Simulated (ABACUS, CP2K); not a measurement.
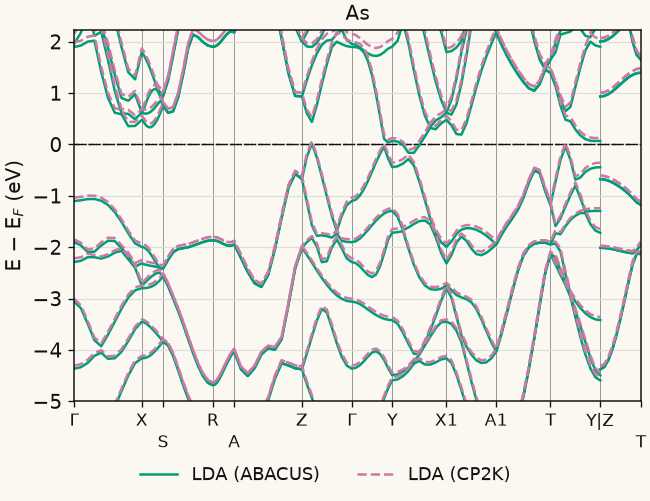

Band structures of As, space group Cmce, 4 atoms in the primitive cell (a = 5.79 Å, b = 5.79 Å, c = 4.47 Å, α = 90.00°, β = 90.00°, γ = 143.29°), by two programs with one functional on the same cell. Each is counted from its own Fermi level.

Question: What changes from one program to the other?

Answer: Both give a metal. Levels within 1 eV of the Fermi level in either run differ by 0.07 eV on average and by 0.10 eV at most (between Γ and X).

Settings. LDA (ABACUS): GBRV ultrasoft 1.5 LDA, no spin polarisation, no spin-orbit coupling, 544 eV cutoff, Fermi-Dirac smearing of 0.05 eV (ABACUS 3.10.1). LDA (CP2K): GTH_POTENTIALS As GTH-PADE-q5; TZVP-MOLOPT-PBE-GTH basis, no spin polarisation, no spin-orbit coupling, 8×8×6 k mesh, Fermi-Dirac smearing of 0.01 eV (CP2K).

In reduced coordinates of the cell that was run, X is (0.278, 0.278, 0), S is (0, 0.5, 0), R is (0, 0.5, 0.5), A is (0.278, 0.278, 0.5), Z is (0, 0, 0.5), Y is (−0.5, 0.5, 0), X1 is (−0.278, 0.722, 0), A1 is (−0.278, 0.722, 0.5) and T is (−0.5, 0.5, 0.5). Bands are joined in order of energy. Spin-orbit coupling is left out, which matters for As. This isn't the form of As at room conditions, which is rhombohedral. LDA (ABACUS): the density is read from an earlier self-consistent run, whose mesh may be coarse. LDA (CP2K): the basis of atomic orbitals isn't converged, which shifts gaps and empty levels.

Wall time with 4 atoms in the input: LDA band structure in CP2K, 8.8 s on 4 MPI ranks of Intel Xeon 6975P-C (Granite Rapids). Time covers all that its run computed. The hosts were shared with other jobs, which can slow a run.
